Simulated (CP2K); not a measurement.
System: rocksalt LaTe, space group Fm-3m, 2 atoms in the primitive cell.

```
La Te
1.0
     4.55094    0.00000    0.00000
     2.27547    3.94123    0.00000
     2.27547    1.31374    3.71583
La Te
1 1
Direct
  0.00000 0.00000 0.00000
  0.50000 0.50000 0.50000
```

Method: LDA, GTH_POTENTIALS La GTH-PADE-q11, Te GTH-PADE-q6; TZVP-MOLOPT-SR-GTH, TZVP-MOLOPT-PBE-GTH basis, no spin polarisation, no spin-orbit coupling, 7×7×7 k mesh, Fermi-Dirac smearing of 0.1 eV (CP2K).

Predict the main features of the band structure. The path is Γ–X–W–K–Γ–L–U–W–L–K|U–X.

A metal: 3 bands cross the Fermi level along this path. Bands cross the Fermi level on Γ–X, X–W, W–K, K–Γ, Γ–L, L–U, U–W and L–K, and not on W–L and U–X. At Γ the nearest levels lie 0.23 eV below and 0.40 eV above the Fermi level.

The basis of atomic orbitals isn't converged, which shifts gaps and empty levels. Spin-orbit coupling is left out, which matters for La and Te. The k mesh is thin for a metal, so its Fermi level is uncertain. Bands are joined in order of energy, so crossings between the computed points show as kinks or gaps.

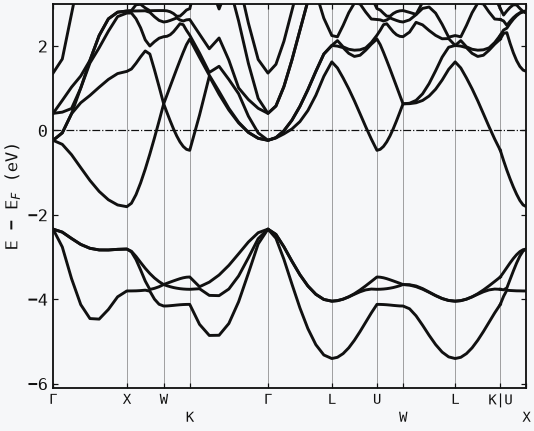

Band structure. Energies are counted from the Fermi level.

Cost: the LDA band structure behind this (2 atoms in its input) needed 41 s on one thread of AMD EPYC 9R45 (Zen 5). Launch command: `OMP_NUM_THREADS=1 cp2k.psmp -i late_bands.inp -o late_bands.out`. The host was shared with other jobs, which can slow a run.
